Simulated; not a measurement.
**Run report: Mg24SiO24 (charge +1), single-point calculation (part 1 of 3)**

System: Mg24SiO24 (defect cell, 49 atoms in the cell, total charge +1).
Method: DFT PBE, scalar-relativistic, plane waves, PAW, spin-polarised.

The structure derives from a Materials Project entry.

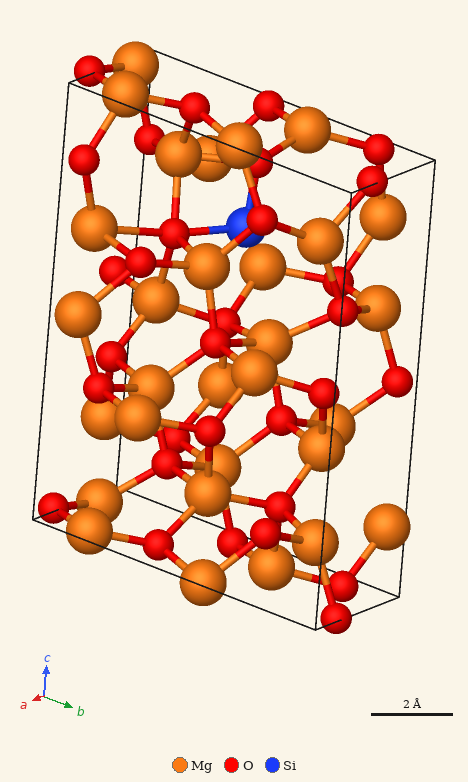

The structure as given in the input (ball-and-stick view of the cell of the calculation, seen slightly off an axis). An atom can appear more than once, as a periodic image.

**Summary**

| quantity | value |
| --- | --- |
| outcome | converged |
| electrons treated | 387 |
| free energy | −60493.2591 eV |
| Fermi energy | 7.342 eV |
| gap on the k-point mesh | 0.73 eV |
| net moment of the cell | 1.00 μB |
| integrated absolute moment | 1.09 μB |
| largest force (length of the vector) | 1.855 eV/Å |
| hardware | 4 threads of Intel Xeon (Granite Rapids), 32 GiB of memory available, shared host |
| wall time | 2 min (CPU time 7.9 min) |
| peak memory | 3.4 GiB |

The cell is charged and computed with a neutralising background, so its energy and pressure depend on the cell and aren't those of a real crystal.

**The input**
```yaml
crystal:
  lattice:
    - [-4.96168, 2.864628, -4.982882]
    - [4.96168, -2.864628, -4.982882]
    - [-4.96168, -8.593883, 4.982881]
  atoms:
    - { symbol: Mg, position: [1.039348776, 0.848261275, 0.8342781724] }
    - { symbol: Mg, position: [0.5221171596, 0.2637438807, 0.8668957918] }
    - { symbol: Mg, position: [0.0758850878, 0.4603507363, 0.6252974097] }
    - { symbol: Mg, position: [0.6879499526, 1.0420135973, 0.6541745772] }
    - { symbol: Mg, position: [0.3099231348, 0.168830007, 0.4933815591] }
    - { symbol: Mg, position: [0.8153108403, 0.6666965589, 0.4905755532] }
    - { symbol: Mg, position: [0.4860475932, 0.8272069819, 0.3334575387] }
    - { symbol: Mg, position: [0.9870254421, 0.3277219622, 0.3145953652] }
    - { symbol: Mg, position: [0.668307323, 0.5005912669, 0.1619354389] }
    - { symbol: Mg, position: [0.1698223407, 0.985280038, 0.1697384989] }
    - { symbol: Mg, position: [0.867422595, 0.1605316244, 0.0045723755] }
    - { symbol: Mg, position: [0.3392570787, 0.6483379361, 0.0057818841] }
    - { symbol: Mg, position: [0.643287286, 0.8076845159, 0.8145101179] }
    - { symbol: Mg, position: [0.0848096552, 0.2498137134, 0.8207108606] }
    - { symbol: Mg, position: [0.7204975918, 0.4466404501, 0.6712766755] }
    - { symbol: Mg, position: [0.238916503, 0.9105429681, 0.6566054396] }
    - { symbol: Mg, position: [0.8961032421, 0.068676593, 0.4790652142] }
    - { symbol: Mg, position: [0.4063792486, 0.595722488, 0.5110932312] }
    - { symbol: Mg, position: [0.0745596842, 0.7426730563, 0.331498575] }
    - { symbol: Mg, position: [0.5797661281, 0.2515322863, 0.3330996184] }
    - { symbol: Mg, position: [0.2580823666, 0.4132925134, 0.1680020835] }
    - { symbol: Mg, position: [0.7423538646, 0.903272787, 0.1563112179] }
    - { symbol: Mg, position: [0.4254765582, 0.0638621822, 0.0137506174] }
    - { symbol: Mg, position: [0.9183361161, 0.5792496595, -0.0039308815] }
    - { symbol: O, position: [0.8408981248, 0.6575247185, 0.8395948467] }
    - { symbol: O, position: [0.28185676, 0.093800292, 0.8400321549] }
    - { symbol: O, position: [0.8890646042, 0.2662006294, 0.6479753031] }
    - { symbol: O, position: [0.4795617274, 0.8590814797, 0.6551296876] }
    - { symbol: O, position: [0.1196433859, 0.9661403997, 0.4935598823] }
    - { symbol: O, position: [0.6189778847, 0.4704415992, 0.4950050935] }
    - { symbol: O, position: [0.2895201204, 0.6268809007, 0.3325662903] }
    - { symbol: O, position: [0.7901137775, 0.1304831242, 0.3186617056] }
    - { symbol: O, position: [0.4726193095, 0.2976801007, 0.16367041] }
    - { symbol: O, position: [0.963074049, 0.7919381957, 0.1651862251] }
    - { symbol: O, position: [0.6455534003, 0.9693804306, -0.0076168842] }
    - { symbol: O, position: [0.1333049069, 0.4505578623, -0.0044781868] }
    - { symbol: O, position: [0.4992144515, 0.530000556, 0.9139106562], spin: 0.2 }
    - { symbol: O, position: [0.8779856624, 0.0402276156, 0.8243363853] }
    - { symbol: O, position: [0.5095482872, 0.2671454778, 0.6854538895], spin: 0.2 }
    - { symbol: O, position: [0.0370196201, 0.7120188541, 0.6516063302] }
    - { symbol: O, position: [0.7085125315, 0.880557761, 0.4892655267] }
    - { symbol: O, position: [0.1883068554, 0.3781493586, 0.4839503351], spin: 0.2 }
    - { symbol: O, position: [0.8756031396, 0.5470284887, 0.3313697321] }
    - { symbol: O, position: [0.3846321945, 0.0524047724, 0.3402229807] }
    - { symbol: O, position: [0.0707022756, 0.2058273004, 0.1680663372] }
    - { symbol: O, position: [0.5502228567, 0.7183079243, 0.1765204905] }
    - { symbol: O, position: [0.2308100665, 0.867425111, 0.0086413922] }
    - { symbol: O, position: [0.7560012005, 0.3695376758, 0.0175083631] }
    - { symbol: Si, position: [0.4074824974, 0.4839999247, 0.7467843738], spin: 0.2 }
magnetization:
  spin_polarized: true
total_charge: 1
basis:
  ecutwfc: 420
  fft_grid_basis: typed
kpoints:
  mp_grid: { grid: [2, 2, 2] }
hamiltonian:
  xc: pbe
  pseudopotentials: { kind: paw }
scf:
  occupations: { method: gaussian, width: 0.05 }
output:
  forces: true
  stress: false
  eigenvalues: true
  bader: true
  write_density: true
  volumetric_format: npy
  populations: true
```

Launched with:
```bash
dft run input.yaml --threads 4 --pin off --max-ram 10240MiB --backend cpu --events-out ev --progress --plain --runs-dir out
```

**Log**
```
Engine: dft, x86_64-unknown-linux-gnu
Pseudopotentials: kind: paw
Pseudopotential: Mg, paw, valence charge 10, recommended cutoff 420 eV (normal), Mg.paw
Pseudopotential: O, paw, valence charge 6, recommended cutoff 420 eV (normal), O.paw
Pseudopotential: Si, paw, valence charge 4, recommended cutoff 420 eV (normal), Si.paw
Functional definition: PBE
  parameter kappa = 0.804
  parameter beta = 0.06672455060314922
  exchange = pbe_x(kappa = kappa, mu = beta*pi^2/3)
  correlation = pbe_c(beta = beta)
Crystal: 49 atoms, lattice volume = 566.588 Å³
Basis set: ecut = 420 eV, 11139 PW (Γ), exchange–correlation on 108×108×150 points (8 copies of the dense FFT grid, shifted against one another)
Bands: 243, of which v1, the nominal top of the filled ones, is band 194 counted from 1 (193 counted from 0)
Symmetry: 1 space group operations
Space group: P1 (ITA 1), of the structure as read, at distance tolerance 8.3e-5 Å
Magnetic group: BNS 1.1 (UNI 1), of the structure as read, at distance tolerance 8.3e-5 Å
k-points: 8
Non-local potential: Mg, projectors of the file, l = 0: 3, l = 1: 2, l = 2: 1
Non-local potential: O, projectors of the file, l = 0: 2, l = 1: 2, l = 2: 1
Non-local potential: Si, projectors of the file, l = 0: 2, l = 1: 2, l = 2: 2
PAW form: soft (Blöchl's): semilocal exchange-correlation on the pseudo side does not see the compensation charge
PAW one-centre angular grid: Mg, 110 points (default); XC on 64 Gauss nodes
PAW one-centre angular grid: O, 110 points (default); XC on 64 Gauss nodes
PAW one-centre angular grid: Si, 110 points (default); XC on 64 Gauss nodes
Initial density: superposition of atomic densities (chi_scale 0.1, normalization cell, long waves kept (reshape's long-wave potential 0.29 eV rms))
Starting moments: Σ|m| = 0.8 μB on 4 of 49 sites
Initial wavefunctions: pseudopotential atomic-orbital guess
Functional: x = pbe(κ = 0.804, μ = 0.2195149727645171), c = pbe(β = 0.06672455060314922)
SCF iter   1: F=—  HF=-60500.544776 eV  |F-HF|=—  |Δ(HF+E_count)|=         —  Δρ=3.89e-2 (↑3.89e-2 ↓3.85e-2)  dr2=2.90e1  dr2_m=6.72e-2  M=0.573 μB ∫|m|=0.631 μB  β_m=0.30  ethr=3.10e-3  ⟨swp⟩=5.4  Hψ=13751  notcnv=0  defer=315
preconditioner: auto → Kerker (q_TF=auto, 2.560 Å⁻¹)  [metal: Δε(μ)=0.009 eV  Ē_g=14.229 eV  σ=0.050 eV  W_gap=0.11  n_scr=168 (ndim 8)  ℏωp=21.8 eV  f_vac=0.000  D(μ)=10.44/eV (n_scr^D=68)]
spin=Collinear: Kerker preconditioning applied to the charge; magnetization (m = ρ↑ − ρ↓) channel mixes plain (no charge-response kernel on spin).
SCF iter   2: F=—  HF=-60496.697714 eV  |F-HF|=—  |Δ(HF+E_count)|=    3.85e0  Δρ=2.84e-2 (↑2.84e-2 ↓2.82e-2)  dr2=1.67e1  dr2_m=5.76e-2  M=0.910 μB ∫|m|=0.951 μB  β_m=0.30  ethr=3.10e-3  ⟨swp⟩=2.0  Hψ=4574  notcnv=0  defer=692
preconditioner: auto → Resta (q_TF=auto, 2.560 Å⁻¹)  ε∞=3.4  [insulator: Δε(μ)=0.076 eV  Ē_g=14.115 eV  σ=0.050 eV  W_gap=0.71  n_scr=168 (ndim 8)  ℏωp=21.8 eV  f_vac=0.000  D(μ)=4.33/eV (n_scr^D=12)  ε∞_Penn≈3.4]
spin=Collinear: Resta preconditioning applied to the charge; magnetization (m = ρ↑ − ρ↓) channel mixes plain (no charge-response kernel on spin).
SCF iter   3: F=—  HF=-60493.352735 eV  |F-HF|=—  |Δ(HF+E_count)|=    3.34e0  Δρ=1.03e-2 (↑1.02e-2 ↓1.03e-2)  dr2=1.89e0  dr2_m=4.06e-2  M=0.999 μB ∫|m|=1.041 μB  β_m=0.30  ethr=3.10e-3  ⟨swp⟩=3.2  Hψ=6666  notcnv=0  defer=692
SCF iter   4: F=—  HF=-60493.102266 eV  |F-HF|=—  |Δ(HF+E_count)|=   2.50e-1  Δρ=5.08e-3 (↑5.08e-3 ↓4.89e-3)  dr2=3.48e-1  dr2_m=2.35e-2  M=1.000 μB ∫|m|=1.048 μB  β_m=0.30  ethr=4.87e-4  ⟨swp⟩=2.3  Hψ=6089  notcnv=0  defer=692
SCF iter   5: F=—  HF=-60493.139412 eV  |F-HF|=—  |Δ(HF+E_count)|=   3.71e-2  Δρ=3.30e-3 (↑3.30e-3 ↓3.19e-3)  dr2=9.88e-2  dr2_m=1.38e-2  M=1.000 μB ∫|m|=1.055 μB  β_m=0.30  ethr=8.99e-5  ⟨swp⟩=2.9  Hψ=5558  notcnv=0  defer=692
SCF iter   6: F=—  HF=-60493.227956 eV  |F-HF|=—  |Δ(HF+E_count)|=   8.85e-2  Δρ=1.56e-3 (↑1.51e-3 ↓1.56e-3)  dr2=9.15e-3  dr2_m=8.17e-3  M=1.000 μB ∫|m|=1.061 μB  β_m=0.30  ethr=2.55e-5  ⟨swp⟩=2.0  Hψ=7660  notcnv=0  defer=707
SCF iter   7: F=—  HF=-60493.243414 eV  |F-HF|=—  |Δ(HF+E_count)|=   1.55e-2  Δρ=1.01e-3 (↑1.01e-3 ↓1.01e-3)  dr2=1.32e-3  dr2_m=4.78e-3  M=1.000 μB ∫|m|=1.066 μB  β_m=0.30  ethr=2.36e-6  ⟨swp⟩=2.0  Hψ=6295  notcnv=0  defer=707
Mixer restart at iter 7: flushing history
spin-set hold released at iteration 7 (site moments contracting): the magnetisation degrees of freedom join the quasi-Newton model from the next iteration; the mixer history was flushed
SCF iter   8: F=—  HF=-60493.249149 eV  |F-HF|=—  |Δ(HF+E_count)|=   5.74e-3  Δρ=7.83e-4 (↑7.54e-4 ↓7.83e-4)  dr2=7.70e-4  dr2_m=2.82e-3  M=1.000 μB ∫|m|=1.071 μB  β_m=0.65  ethr=3.42e-7  ⟨swp⟩=2.1  Hψ=4743  notcnv=0  defer=707
SCF iter   9: F=—  HF=-60493.258330 eV  |F-HF|=—  |Δ(HF+E_count)|=   9.18e-3  Δρ=1.60e-4 (↑1.60e-4 ↓1.58e-4)  dr2=2.25e-4  dr2_m=7.17e-5  M=1.000 μB ∫|m|=1.088 μB  β_m=0.67  ethr=1.99e-7  ⟨swp⟩=3.0  Hψ=7507  notcnv=0  defer=707
SCF iter  10: F=—  HF=-60493.258611 eV  |F-HF|=—  |Δ(HF+E_count)|=   2.81e-4  Δρ=7.68e-5 (↑5.68e-5 ↓7.68e-5)  dr2=6.01e-5  dr2_m=1.15e-5  M=1.000 μB ∫|m|=1.091 μB  β_m=0.70  ethr=5.82e-8  ⟨swp⟩=3.0  Hψ=5405  notcnv=0  defer=707
SCF iter  11: F=—  HF=-60493.259104 eV  |F-HF|=—  |Δ(HF+E_count)|=   4.94e-4  Δρ=2.16e-5 (↑2.16e-5 ↓2.15e-5)  dr2=5.55e-6  dr2_m=1.51e-6  M=1.000 μB ∫|m|=1.092 μB  β_m=0.78  ethr=1.55e-8  ⟨swp⟩=2.1  Hψ=5183  notcnv=0  defer=707
SCF iter  12: F=—  HF=-60493.259111 eV  |F-HF|=—  |Δ(HF+E_count)|=   6.43e-6  Δρ=1.26e-5 (↑9.77e-6 ↓1.26e-5)  dr2=2.09e-6  dr2_m=7.54e-8  M=1.000 μB ∫|m|=1.092 μB  β_m=0.68  ethr=1.43e-9  ⟨swp⟩=2.5  Hψ=6477  notcnv=0  defer=707
SCF iter  13: F=—  HF=-60493.259111 eV  |F-HF|=—  |Δ(HF+E_count)|=   8.96e-8  Δρ=3.30e-6 (↑3.30e-6 ↓2.52e-6)  dr2=1.28e-7  dr2_m=1.98e-8  M=1.000 μB ∫|m|=1.093 μB  β_m=0.81  ethr=5.40e-10  ⟨swp⟩=2.0  Hψ=4787  notcnv=0  defer=707
SCF iter  14: F=—  HF=-60493.259111 eV  |F-HF|=—  |Δ(HF+E_count)|=   9.34e-8  Δρ=1.70e-6 (↑1.37e-6 ↓1.70e-6)  dr2=4.30e-8  dr2_m=1.47e-9  M=1.000 μB ∫|m|=1.093 μB  β_m=0.71  ethr=2.58e-11  ⟨swp⟩=13.8  Hψ=22800  notcnv=0
SCF iter  15: F=—  HF=-60493.259111 eV  |F-HF|=—  |Δ(HF+E_count)|=   1.35e-9  Δρ=4.42e-7 (↑4.42e-7 ↓3.67e-7)  dr2=2.06e-9  dr2_m=3.88e-10  M=1.000 μB ∫|m|=1.093 μB  β_m=0.80  ethr=1.11e-11  ⟨swp⟩=3.1  Hψ=8783  notcnv=0
SCF iter  16: F=-60493.259111 eV  HF=-60493.259111 eV  |F-HF|=3.64e-11  |Δ(HF+E_count)|=   1.91e-9  Δρ=1.42e-7 (↑1.42e-7 ↓1.42e-7)  dr2=3.05e-10  dr2_m=3.23e-11  M=1.000 μB ∫|m|=1.093 μB  ethr=1.00e-12  ⟨swp⟩=3.3  Hψ=7794  notcnv=0
SCF 1 converged in 16 iterations: F = -60493.259111 eV  dr2 = 3.05e-10
  greatest PAW one-centre occupation: 1.000 electrons in one spin orbital (limit 2), on the Mg atom at site 2 (counted from 0), in its partial waves of l = 1
```

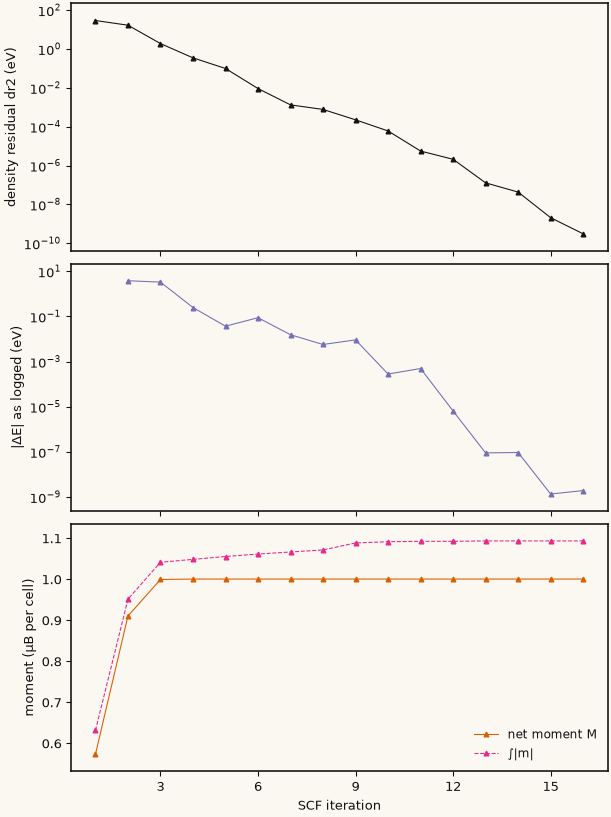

Convergence of the self-consistent field: density residual dr2, size of the energy change and magnetic moment against the SCF iteration. The residual falls at every step. The net moment goes from 0.6 to 1.0 μB per cell.

```
SCF converged after 16 iterations
Magnetization: 1.0000 μB (194.0000 up, 193.0000 down)
Absolute magnetization: 1.0945 μB (∫|ρ↑−ρ↓|, with the PAW one-centre terms)
Spin contamination: 0.0059 ħ² per cell (⟨S²⟩ above its minimum at these occupations)
Per-site moments (μB) at R_I (Å): [(0.00015361341909219414, 0.8113754338125), (-0.00011747153449407366, 0.7891443426319447), (0.00947411639257333, 0.793717989498009), (0.0006253320249425448, 0.8019694267305556), (-0.0001248426436843845, 0.8059547909393541), (4.177086365594321e-5, 0.7898984998011574), (3.6407297386675727e-6, 0.7920530747261196), (-0.00010657401305277349, 0.7977043573300503), (1.735263916491097e-6, 0.8096726863615652), (1.1797123631796352e-5, 0.7967501047499544), (1.1517756935957227e-6, 0.7788049472551155), (9.621716390722863e-5, 0.8052302026731165), (0.007667855548113744, 0.820315264242468), (0.0026839302365543175, 0.8154187016932702), (0.001305303275392781, 0.7953873060995182), (1.5826002431343847e-5, 0.7938413212918953), (-5.775119578343749e-5, 0.7943132503533432), (0.0014532777642742762, 0.8289396109718131), (5.001889549973552e-5, 0.8072738327201634), (0.0002060798590228436, 0.8115989723512026), (9.227335708452208e-5, 0.8087926155477894), (3.443037272216483e-5, 0.8123020315903032), (0.00012981443969300037, 0.7936743842925452), (0.0002105363369735143, 0.8063667257500221), (0.03293800898630665, 0.7953873060995182), (0.005555781493671035, 0.8127397406937589), (0.024081714747915435, 0.8306428996008995), (0.03623057927868693, 0.7938413212918953), (0.002368613103080763, 0.8033093656286766), (0.010799050750551932, 0.8058436014118728), (0.0009013562233214507, 0.8072738327201634), (0.00018093976550434928, 0.8033907642832656), (0.0002122761478686807, 0.8023613489695754), (0.0002445855783774731, 0.8084347122102001), (0.0008219561991995518, 0.8071830269421133), (0.003567043723926713, 0.8100779929342465), (0.08659567205256116, 0.6952271570808158), (-8.562267973465508e-5, 0.8129961481836218), (0.03556380620301146, 0.8019837734757038), (0.0014419084917058353, 0.793717989498009), (0.0011966564643956876, 0.7898984998011574), (0.013608060350456749, 0.7977043573300503), (0.0005621918169081786, 0.8047913042262993), (9.491072199934147e-5, 0.8059547909393541), (0.00015745571866913405, 0.7860488245526503), (0.00010168107029053096, 0.7957301075111425), (0.002472585031809366, 0.7936743842925452), (0.0007784844280596286, 0.7788049472551155), (0.05637595345951784, 0.6952271570808158)]
Free energy (F): -60493.259111 eV
Harris-Foulkes:  -60493.259111 eV  (|F-HF|=3.64e-11)
Internal energy: -60493.259111 eV  (E = F + TS)
E sigma→0 (E₀):  -60493.259111 eV
Fermi energy:    7.341837 eV
--- Per-component energies (eV) ---
  E_band       = -7894.907185
  E_kinetic    = 6146.959661
  E_local      = -44876.609740  (includes V_loc(G=0)·N_el)
  E_nonlocal   = 3458.964502
  E_hartree    = 16062.067851
  E_xc         = -2561.465939
  E_vxc        = -3256.300884  (∫ρ·V_xc dr)
  E_paw        = -11308.596955  (= ΣΔE_a)
  E_vpaw       = -1492.115107  (= ΣTr[D̂ρ^β])
  E_aug_tail   = 0.059137  (compensation charges beyond the density's cutoff)
  E_ewald      = -27414.637627
  E_smearing   = -0.000000  (= −TS)
  E_closure    = -0.000000  (closes the sum)
  E_deformation_potential = 14.967129  (in the stress; not in F)
  Σ components = -60493.259111   (vs F -60493.259111, Δ=0.00e0)
--- Forces (eV/Å), atoms counted from 1 ---
  atom   1  Mg     0.06661515    -0.19204766    -0.16346964
  atom   2  Mg    -0.74268818    -0.09844384     0.20555417
  atom   3  Mg     1.05213618     0.29246727    -0.02172685
  atom   4  Mg    -0.27627333     0.25833328    -0.00837055
  atom   5  Mg     0.13471357     0.70569536     0.09177308
  atom   6  Mg     0.15033103     0.16872903    -0.10763422
  atom   7  Mg     0.06351388     0.07801234    -0.00522392
  atom   8  Mg     0.22776816     0.18115755     0.03725184
  atom   9  Mg    -0.20292934    -0.21199771     0.04657235
  atom  10  Mg     0.00271775    -0.08501392     0.00199219
  atom  11  Mg    -0.12369794    -0.12900537    -0.01383558
  atom  12  Mg    -0.05763100    -0.84781119     0.02017785
  atom  13  Mg    -0.04709885    -0.76561455    -0.95068864
  atom  14  Mg    -0.27478668    -0.38387110     0.92116590
  atom  15  Mg    -0.42228939     0.54929119    -0.42708977
  atom  16  Mg     0.17569727     0.07126531     0.16349966
  atom  17  Mg     0.16093964     0.37992584     0.19432079
  atom  18  Mg     0.68270763     0.68852598    -0.36516787
  atom  19  Mg     0.05664789     0.12773629     0.01450315
  atom  20  Mg     0.05931671     0.21809401     0.02503031
  atom  21  Mg    -0.11315679    -0.06314436     0.04024689
  atom  22  Mg    -0.10673904    -0.18489579    -0.06915041
  atom  23  Mg    -0.11648355    -0.23840993     0.00140806
  atom  24  Mg    -0.31660115    -0.28065252    -0.01757524
  atom  25  O      0.63611052     0.25517952     0.56144755
  atom  26  O      0.40620467     0.13849150    -0.35085620
  atom  27  O     -0.46151768    -0.22436568    -0.66385858
  atom  28  O     -0.54440179     0.01506200     0.58261229
  atom  29  O     -0.11779667    -0.38955162    -0.16579241
  atom  30  O     -0.11734834    -0.64733075     0.27344206
  atom  31  O     -0.13157000    -0.13083736     0.06295319
  atom  32  O     -0.10004223    -0.14733064    -0.04896614
  atom  33  O      0.05069226     0.07808577    -0.02935474
  atom  34  O      0.06363280     0.12394596     0.03868474
  atom  35  O      0.09699535     0.35373916     0.14667800
  atom  36  O      0.22156844     0.45722018    -0.23483246
  atom  37  O      1.35449848     1.26656033     0.05103874
  atom  38  O      0.10449642     0.12907847     0.02832368
  atom  39  O      0.86098280    -0.73997510    -0.24501590
  atom  40  O     -0.44017503    -0.02462223     0.12030245
  atom  41  O     -0.05133365    -0.25245984    -0.00201069
  atom  42  O     -0.63464841    -0.73886161     0.00399660
  atom  43  O     -0.09004229    -0.11209434     0.03338712
  atom  44  O     -0.05465497    -0.19397524    -0.01456511
  atom  45  O      0.03640168    -0.01041066    -0.00872612
  atom  46  O      0.09609922     0.24730159    -0.00026624
  atom  47  O      0.08995613     0.34624357     0.08500191
  atom  48  O      0.34512745     0.14511703    -0.04355493
  atom  49  Si    -1.65197222    -0.18254073     0.20636054
  max |Σ_I F_I| component: 7.46e-6 eV/Å
--- Band table (eV; the first three rows and the last of 16) ---
```
